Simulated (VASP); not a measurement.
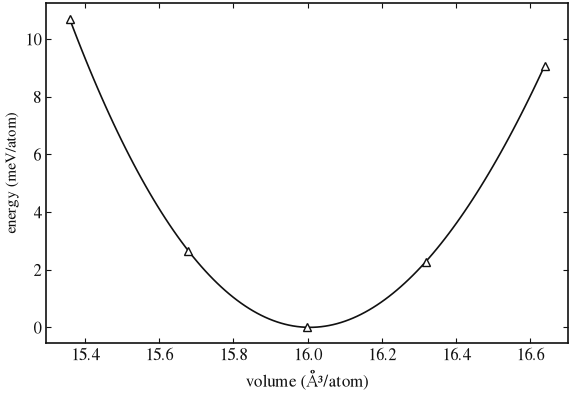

The picture above shows the energy against volume.

Calculation (VASP 6.6.1): plane-wave DFT, no spin polarisation; energies at scaled volumes of the given cell, shape and fractions fixed, counted from the fit's minimum, third-order Birch-Murnaghan fit. Level: LDA.

**For which of these solids was it computed?**
A. CsH, Fm-3m (No. 225)
B. Ti, Fm-3m (No. 225)
C. La₂O₃, P6/mmm (No. 191)

B, Ti: energy from 0.00 meV/atom to 10.70 meV/atom, V0 16.01 Å³/atom, B0 123 GPa. The others give: La₂O₃, energy from 0.03 meV/atom to 13.81 meV/atom, V0 21.9 Å³/atom, B0 106 GPa; CsH, energy from 0.00 meV/atom to 1.93 meV/atom, V0 28.57 Å³/atom, B0 12 GPa.

For La₂O₃, limits of the calculation: the atomic fractions, and in a volume scan the shape, are frozen while scaling, which makes layered, chain and framework solids too stiff.

Cost: 15 timed runs behind this (LDA equation of state) needed 5.1 s to 2.3 min of wall time each (median 27 s), on 1 to 2 MPI ranks of Intel Xeon Platinum 8259CL (Skylake/Cascade Lake). Launch command of the longest: `mpirun -np 2 vasp_std > vasp.out`. The hosts were shared with other jobs.
